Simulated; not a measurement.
Run report: SnSe, geometry relaxation

- system: SnSe (2 atoms in the cell)
- method: DFT PBEsol, scalar-relativistic, plane waves, PAW, no spin polarisation

The structure derives from an entry of the Crystallography Open Database. It belongs to a series of runs on one base structure; here: cell and atoms relaxed tightly for response. Figures and captions count atoms from 1; the log counts them from 0 in places.

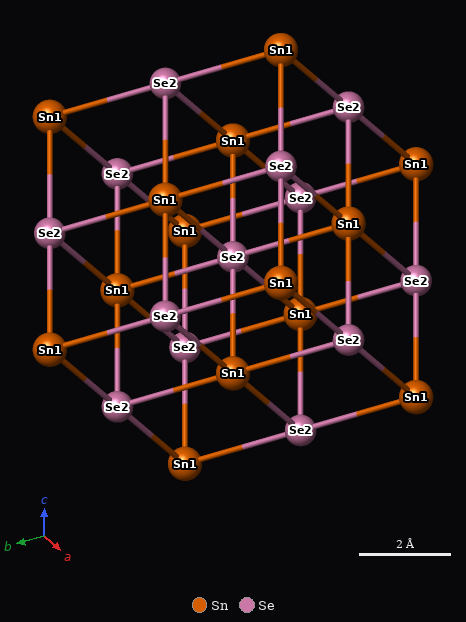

**Figure 1.** The starting structure (ball-and-stick view of the cell 4 times as large as that of the calculation, set on its symmetry axes, seen at an oblique angle; atoms are numbered from 1 in the order of the input). Near neighbours in the crystal (not all of them lie inside the picture): Sn has 6 Se at 2.97 Å; Se has 6 Sn at 2.97 Å.

## Results in brief

| quantity | value |
| --- | --- |
| outcome | converged |
| space group (tolerance 0.01 Å) | Fm-3m (225) |
| electrons treated | 30 |
| free energy | −11374.8628 eV |
| Fermi energy | 9.370 eV |
| gap on the k-point mesh | 0.75 eV |
| pressure | 0.00 GPa |
| final volume | 52.54 Å³ |
| largest force (length of the vector) at the end | under 0.001 eV/Å |
| final cell | a = 4.204 Å, b = 4.204 Å, c = 4.204 Å, α = 60.00°, β = 60.00°, γ = 60.00° |
| hardware | 1 thread of Arm Neoverse V1, 112 GiB of memory available, shared host |
| wall time | 4.7 s |
| peak memory | 0.33 GiB |

## Input
```yaml
crystal:
  lattice:
    - [0.0, 2.9727546651, 2.9727546651]
    - [2.9727546651, 0.0, 2.9727546651]
    - [2.9727546651, 2.9727546651, 0.0]
  atoms:
    - { symbol: Sn, position: [0.0, 0.0, 0.0] }
    - { symbol: Se, position: [0.5, 0.5, 0.5] }
basis:
  ecutwfc: 420
kpoints:
  mp_grid: { grid: [8, 8, 8] }
hamiltonian:
  xc: pbesol
scf:
  occupations: { method: fixed }
output:
  forces: true
  stress: true
  eigenvalues: true
  write_density: true
  write_potential: true
  elf: true
  volumetric_format: npy
relax:
  adjacent_minimum: "off"
  f_tol: 0.001
  max_steps: 60
  cell: { stress_tol: 0.01 }
```

Launched with:
```bash
dft run input.yaml --threads 1 --pin off --max-ram 3072MiB --backend cpu --events-out ev --progress --plain --runs-dir out
```

## The program's output
```
Engine: dft, aarch64-unknown-linux-gnu
Pseudopotentials: kind: paw
Pseudopotential: Sn, paw, valence charge 14, recommended cutoff 420 eV (normal), Sn.paw
Pseudopotential: Se, paw, valence charge 16, recommended cutoff 420 eV (normal), Se.paw
Functional definition: PBEsol
  exchange = pbesol_x
  correlation = pbesol_c
Crystal: 2 atoms, lattice volume = 52.542 Å³
Basis set: ecut = 420 eV, 965 PW (Γ), exchange–correlation on 60×60×60 points (8 copies of the dense FFT grid, shifted against one another)
Bands: 19, of which v1, the nominal top of the filled ones, is band 15 counted from 1 (14 counted from 0)
Symmetry: 48 space group operations
Space group: Fm-3m (ITA 225), of the structure as read, at distance tolerance 3.7e-5 Å
k-points: 29 of 512
Non-local potential: Sn, projectors of the file, l = 0: 2, l = 1: 2, l = 2: 2, l = 3: 2
Non-local potential: Se, projectors of the file, l = 0: 2, l = 1: 2, l = 2: 3, l = 3: 1
PAW form: soft (Blöchl's): semilocal exchange-correlation on the pseudo side does not see the compensation charge
PAW frozen core: Sn, regenerated for the run's functional, and the local potential with it (the file was generated under x = pbe(κ = 0.804, μ = 0.2195149727645171), c = pbe(β = 0.06672455060314922))
PAW frozen core: Se, regenerated for the run's functional, and the local potential with it (the file was generated under x = pbe(κ = 0.804, μ = 0.2195149727645171), c = pbe(β = 0.06672455060314922))
PAW one-centre angular grid: Sn, 590 points (default); XC on 64 Gauss nodes
PAW one-centre angular grid: Se, 590 points (default); XC on 64 Gauss nodes
Initial density: superposition of atomic densities (neutral atoms: chi_scale 0, normalization atom), corrected by the library's trained network
Initial wavefunctions: pseudopotential atomic-orbital guess
Functional: x = pbesol(κ = 0.804, μ = 0.12345679012345678), c = pbesol(β = 0.046)
SCF iter   1: F=—  HF=-11374.866211 eV  |F-HF|=—  |Δ(HF+E_count)|=         —  Δρ=2.78e-3  dr2=6.15e-3  ethr=1.77e-3  ⟨swp⟩=5.0  Hψ=2275  notcnv=0  defer=44
preconditioner: auto → none  [insulator: Δε(μ)=0.758 eV  Ē_g=17.408 eV  n_scr=14 (ndim 8)  ℏωp=22.9 eV  f_vac=0.011  ε∞_Penn≈2.7]
SCF iter   2: F=—  HF=-11374.862955 eV  |F-HF|=—  |Δ(HF+E_count)|=   3.26e-3  Δρ=1.05e-3  dr2=5.45e-4  ethr=2.05e-5  ⟨swp⟩=2.1  Hψ=994  notcnv=0  defer=51
SCF iter   3: F=—  HF=-11374.862780 eV  |F-HF|=—  |Δ(HF+E_count)|=   1.74e-4  Δρ=3.35e-4  dr2=5.13e-5  ethr=1.82e-6  ⟨swp⟩=2.2  Hψ=963  notcnv=0  defer=50
SCF iter   4: F=—  HF=-11374.862780 eV  |F-HF|=—  |Δ(HF+E_count)|=   7.59e-7  Δρ=1.52e-4  dr2=7.30e-6  ethr=1.71e-7  ⟨swp⟩=2.2  Hψ=941  notcnv=0  defer=28
SCF iter   5: F=—  HF=-11374.862783 eV  |F-HF|=—  |Δ(HF+E_count)|=   3.42e-6  Δρ=2.93e-5  dr2=2.75e-7  ethr=2.43e-8  ⟨swp⟩=2.6  Hψ=973  notcnv=0  defer=35
SCF iter   6: F=-11374.862783 eV  HF=-11374.862783 eV  |F-HF|=4.24e-8  |Δ(HF+E_count)|=   1.58e-7  Δρ=4.54e-6  dr2=9.65e-9  ethr=3.33e-10  ⟨swp⟩=10.4  Hψ=4374  notcnv=0
SCF 1 converged in 6 iterations: F = -11374.862783 eV  dr2 = 9.65e-9
  Residual-converged pass: ⟨swp⟩=1.1  Hψ=669  notcnv=0  max |occ|·‖R‖ = 6.9e-9 eV (tolerance 1.0e-8 eV)  dr2=9.65e-9  dr2_onsite=4.97e-8  max |Δocc| = 0.0e0
  greatest PAW one-centre occupation: 1.000 electrons in one spin orbital (limit 2), on the Se atom at site 1 (counted from 0), in its partial waves of l = 2
relax step   1: F+E_penalty+E_count = -11374.86278287 eV  Δ(F+E_penalty+E_count) = +0.000e0 eV  max|allowed force component| = 1.265e-30 eV/Å  Δτ_max = 0.0000 Å  P = -0.002 GPa  Ω = 52.542 Å³  (6 SCF iters, dr2 threshold 1.00e-7 eV, accepted)
Initial density: handed on by an earlier stage of this run
Initial wavefunctions: pseudopotential atomic-orbital guess (no wavefunctions were taken with the density)
iter 1 solved again at ethr=6.48e-8 eV; its pass at ethr=3.10e-3 eV (dr2=1.94e-5 eV) is discarded
SCF iter   1: F=—  HF=-11374.862781 eV  |F-HF|=—  |Δ(HF+E_count)|=         —  Δρ=4.51e-6  dr2=9.32e-9  ethr=6.48e-8  ⟨swp⟩=3.1  Hψ=3812  notcnv=0  defer=50
preconditioner: auto → none  [insulator: Δε(μ)=0.748 eV  Ē_g=17.440 eV  n_scr=14 (ndim 8)  ℏωp=22.9 eV  f_vac=0.007  ε∞_Penn≈2.7]
SCF iter   2: F=—  HF=-11374.862783 eV  |F-HF|=—  |Δ(HF+E_count)|=   2.14e-6  Δρ=2.22e-6  dr2=2.48e-9  ethr=3.11e-11  ⟨swp⟩=2.7  Hψ=1046  notcnv=0  defer=30
SCF iter   3: F=—  HF=-11374.862783 eV  |F-HF|=—  |Δ(HF+E_count)|=  8.00e-11  Δρ=7.86e-7  dr2=3.31e-10  ethr=8.28e-12  ⟨swp⟩=2.0  Hψ=675  notcnv=0  defer=30
SCF iter   4: F=—  HF=-11374.862783 eV  |F-HF|=—  |Δ(HF+E_count)|=  1.16e-10  Δρ=4.24e-7  dr2=4.94e-11  ethr=1.10e-12  ⟨swp⟩=2.4  Hψ=932  notcnv=0  defer=30
SCF iter   5: F=-11374.862783 eV  HF=-11374.862783 eV  |F-HF|=0.00e0  |Δ(HF+E_count)|=  8.37e-11  Δρ=5.17e-8  dr2=7.84e-13  ethr=1.00e-12  ⟨swp⟩=6.1  Hψ=3072  notcnv=0
SCF 2 converged in 5 iterations: F = -11374.862783 eV  dr2 = 7.84e-13
relax step   2: F+E_penalty+E_count = -11374.86278290 eV  Δ(F+E_penalty+E_count) = -2.249e-8 eV  max|allowed force component| = 1.413e-30 eV/Å  Δτ_max = 0.0000 Å  P = -0.002 GPa  Ω = 52.542 Å³  stress off target by 2.40e-3 GPa  SCF on the basis re-selected at this cell (its energy is not comparable with the rows above)  (5 SCF iters)
```

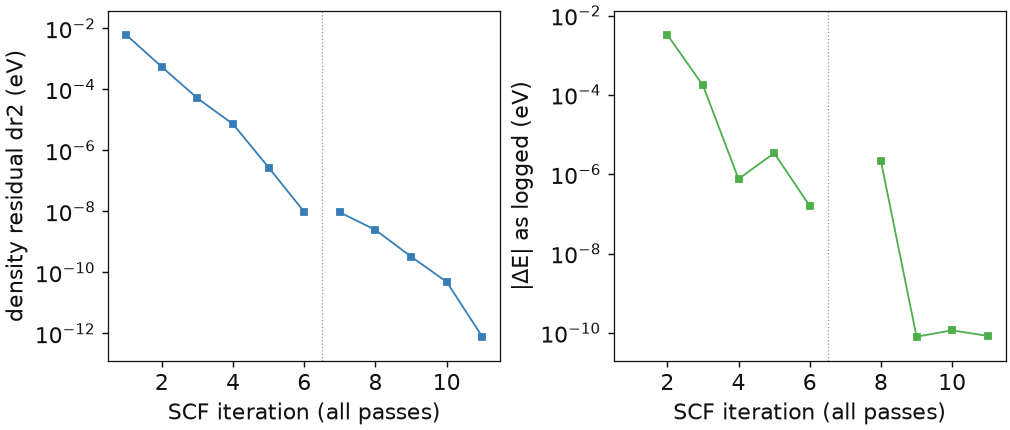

**Figure 2.** Convergence of the self-consistent field: density residual dr2 and size of the energy change against the SCF iteration. The dotted lines part the SCF passes of the relaxation: geometry steps, rejected trials and re-solves on a re-selected basis. The passes take 6 and 5 iterations.

```
basis re-selected at this cell: Δ(F+E_penalty+E_count) = -2.249e-8 eV, ΔP = -0.000 GPa vs the last step (what re-selecting the basis moved, of the pressure what is left beyond the Pulay correction that the steps carried, after the strain that the cell walked since its last selection, with what the two solves' SCF thresholds leave and, on support functions, any second-order correction that the steps lacked; it is no measure of the basis error at this ecutwfc). This SCF's stress stands 2.40e-3 GPa from its target on what of the cell is left free (relax.cell.stress_tol is 1.00e-2 GPa) and its largest allowed force component is 1.41e-30 eV/Å (relax.f_tol is 1.00e-3 eV/Å): within both
SCF converged after 5 iterations
Free energy (F): -11374.862783 eV
Harris-Foulkes:  -11374.862783 eV  (|F-HF|=0.00e0)
Internal energy: -11374.862783 eV  (E = F + TS)
E sigma→0 (E₀):  -11374.862783 eV
Fermi energy:    9.370431 eV
--- Per-component energies (eV) ---
  E_band       = -466.221703
  E_kinetic    = 304.207020
  E_local      = -3266.293797  (includes V_loc(G=0)·N_el)
  E_nonlocal   = -623.564889
  E_hartree    = 1723.324167
  E_xc         = -483.656167
  E_vxc        = -196.005864  (∫ρ·V_xc dr)
  E_paw        = -5929.417537  (= ΣΔE_a)
  E_vpaw       = -131.211933  (= ΣTr[D̂ρ^β])
  E_aug_tail   = -0.000567  (compensation charges beyond the density's cutoff)
  E_ewald      = -3100.754303
  E_core_change = 1.293290  (= ΣΔE_core)
  E_smearing   = -0.000000  (= −TS)
  E_closure    = -0.000000  (closes the sum)
  Σ components = -11374.862783   (vs F -11374.862783, Δ=0.00e0)
--- Forces (eV/Å), atoms counted from 1 ---
  atom   1  Sn    -0.00000000     0.00000000    -0.00000000
  atom   2  Se     0.00000000    -0.00000000     0.00000000
  max |Σ_I F_I| component: 1.64e-30 eV/Å
--- Stress (GPa, compression-positive) ---
       -0.002398       0.000000       0.000000
        0.000000      -0.002398       0.000000
       -0.000000      -0.000000      -0.002398
  P = ⅓ Tr σ = -0.0024 GPa (-0.024 kbar)
--- Band table (eV; the first three rows and the last of 29) ---
  k-point 0: bands = ["-38.3427", "-38.3427", "-38.3407", "-38.3407", "-38.3407", "-12.0266", "-12.0266", "-12.0253", "-12.0253", "-12.0253", "-4.6593", "4.4927", "7.1914", "7.1914", "7.1914", "13.9100", "13.9100", "13.9100", "15.2479"]
  k-point 1: bands = ["-38.3427", "-38.3427", "-38.3407", "-38.3407", "-38.3407", "-12.0279", "-12.0279", "-12.0249", "-12.0232", "-12.0232", "-4.5416", "3.8322", "7.2108", "7.2108", "7.7128", "12.9746", "13.1234", "13.1234", "15.2278"]
  k-point 2: bands = ["-38.3426", "-38.3426", "-38.3407", "-38.3407", "-38.3407", "-12.0314", "-12.0314", "-12.0239", "-12.0178", "-12.0178", "-4.2227", "2.6453", "7.2785", "7.2785", "8.5037", "11.6553", "11.9167", "11.9167", "15.5289"]
  k-point 28: bands = ["-38.3427", "-38.3426", "-38.3407", "-38.3407", "-38.3406", "-12.0513", "-12.0257", "-12.0190", "-12.0190", "-12.0043", "-3.2914", "2.4375", "4.5230", "4.5230", "8.6885", "10.9627", "14.2602", "14.2602", "16.7940"]
--- Relaxed structure (1 steps of the walk, 1 accepted, 1 SCFs on fresh bases) ---
  F+E_penalty+E_count = -11374.86278290 eV   max|allowed force component| = 1.413e-30 eV/Å   (the final SCF, on the basis selected at the relaxed cell)
  cell:  # Å, volume = 52.5421 Å³
    - [0.0, 2.9727546651, 2.9727546651]
    - [2.9727546651, 0.0, 2.9727546651]
    - [2.9727546651, 2.9727546651, 0.0]
  atoms:
    - { symbol: Sn, position: [0.0, 0.0, 0.0] }
    - { symbol: Se, position: [0.5, 0.5, 0.5] }
```

## Trajectory as extended XYZ (Å, eV, eV/Å), 2 frames, from step=1 to step=2
```
2
Lattice="0.0000 2.9728 2.9728 2.9728 0.0000 2.9728 2.9728 2.9728 0.0000" Properties=species:S:1:pos:R:3:forces:R:3 step=1 energy=-11374.86278 pressure_GPa=-0.00
Sn    0.0000    0.0000    0.0000    0.0000   0.0000   0.0000
Se    2.9728    2.9728    2.9728    0.0000   0.0000   0.0000
2
Lattice="0.0000 2.9728 2.9728 2.9728 0.0000 2.9728 2.9728 2.9728 0.0000" Properties=species:S:1:pos:R:3:forces:R:3 step=2 energy=-11374.86278 pressure_GPa=-0.00
Sn    0.0000    0.0000    0.0000    0.0000   0.0000   0.0000
Se    2.9728    2.9728    2.9728    0.0000   0.0000   0.0000
```

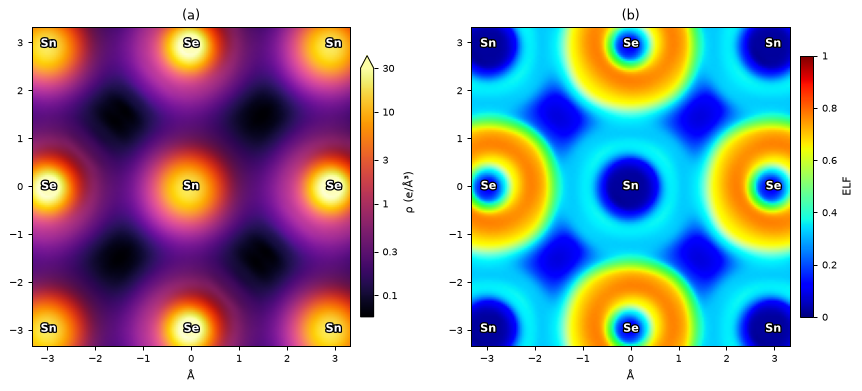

**Figure 3.** (a) valence pseudo-density; (b) electron localisation function on the (010) plane of the conventional cell. Sn–Se (2.97 Å): ρ at the midpoint is about 0.24 e/Å³; the ELF peaks at about 0.80 in the valence shell of Se, 0.8 Å from its nucleus, and drops to about 0.30 between the two atoms. Away from the nuclei the density in this plane falls to 0.06 e/Å³ at its lowest. The fields are those of the smooth PAW valence density.

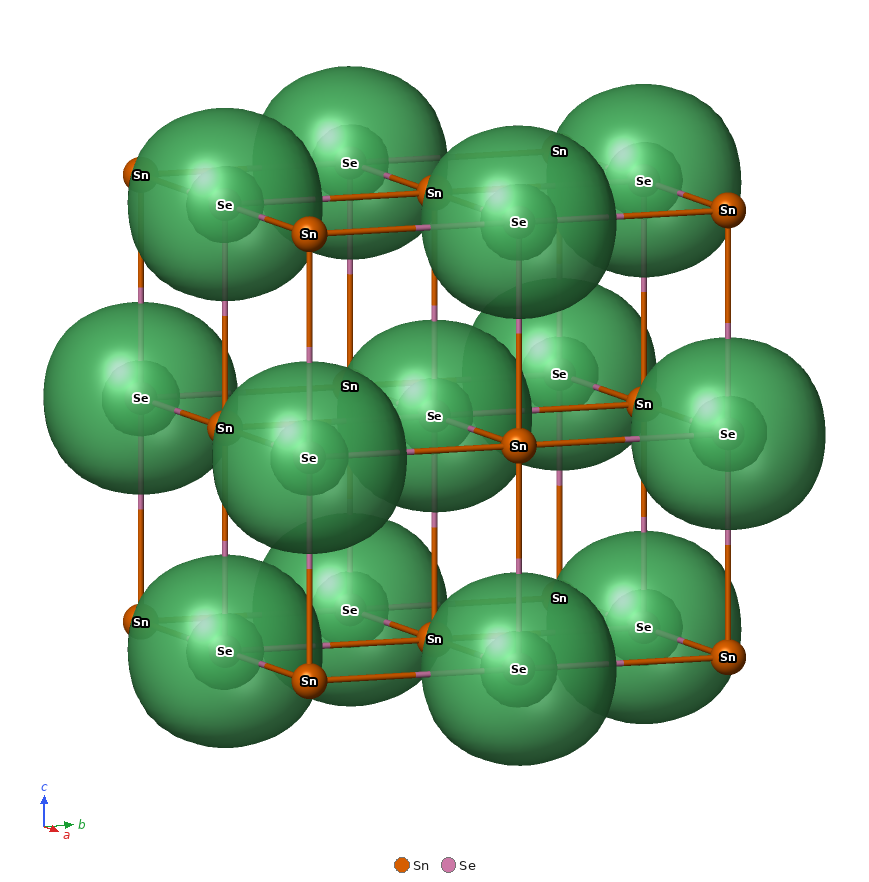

**Figure 4.** Isosurface of the ELF at 0.6 (green), seen slightly off an axis. Core shells and regions of very low density are left out. Sticks mark near contacts. The outline is the cell set on symmetry axes. Along the contacts the grid gives the following. Sn–Se (2.97 Å): the ELF peaks at about 0.80 in the valence shell of Se, 0.8 Å from its nucleus, and drops to about 0.30 between the two atoms.
